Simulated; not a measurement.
## Electronic structure of SnAs in real space

```
Sn As
1.0
     5.75576    0.00000    0.00000
     0.00000    5.75576    0.00000
     0.00000    0.00000    5.75576
Sn As
4 4
Direct
  0.00000 0.00000 0.00000
  0.50000 0.50000 0.00000
  0.50000 0.00000 0.50000
  0.00000 0.50000 0.50000
  0.50000 0.00000 0.00000
  0.00000 0.50000 0.00000
  0.00000 0.00000 0.50000
  0.50000 0.50000 0.50000
```

Space group Fm-3m.

Level of theory: Kohn-Sham DFT of a periodic cell, r2SCAN, built-in PAW.

In a PAW calculation such maps are meaningful between the atoms, not at the nuclei.

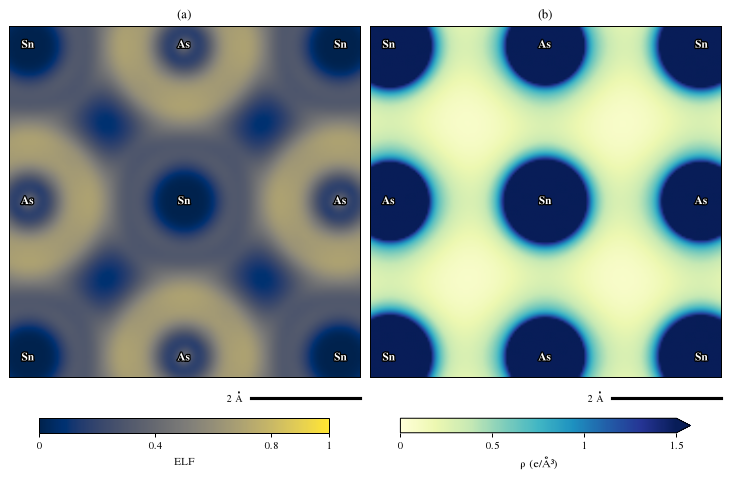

Figure 1. (a) ELF; (b) valence charge density (pseudo) on the (100) plane of the conventional cell.

> Describe what can be read from this map.

The section cuts through Sn and As sites.
Sn–As (2.88 Å): the density is about 0.29 e/Å³ at the midpoint; the ELF is about 0.55 at the midpoint.
Between the atoms the lowest density in this plane is 0.08 e/Å³.

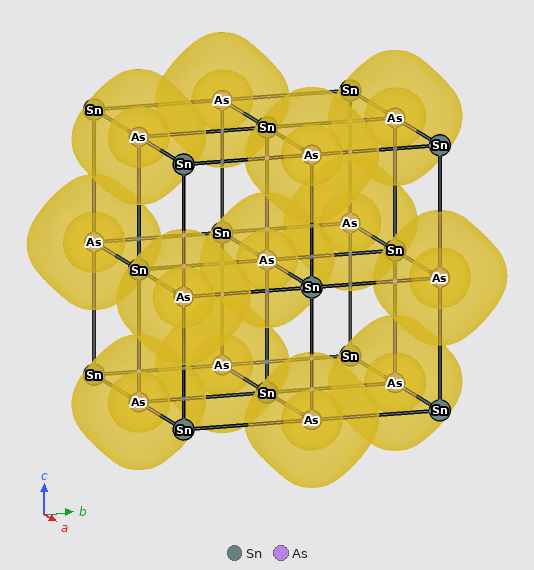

Figure 2. Isosurface of the electron localisation function at 0.55 (yellow), seen slightly off an axis. Only the valence region is drawn (cores and ρ < 0.01 e/Å³ removed). Sticks mark near contacts.

> Describe the localisation domains.

The surface consists of four regions on As in which the atom's valence shell and bonds are merged, counted in one cell of 8 atoms. Regions shared between cells count once.

> Does the calculation give a band gap?

It has no gap at the Fermi level at this level of theory.

Timing: the r2SCAN single point behind this (2 atoms in its input) needed 2.1 s (wall time) on 2 threads of AMD EPYC 7R13 (Zen 3), with a peak memory of 0.51 GiB. Launch command: `dft run input.yaml --threads 2 --pin off --max-ram 5632MiB --backend cpu --events-out ev --progress --plain --runs-dir out`. The host was shared, so the time is rough. The program was a development build.
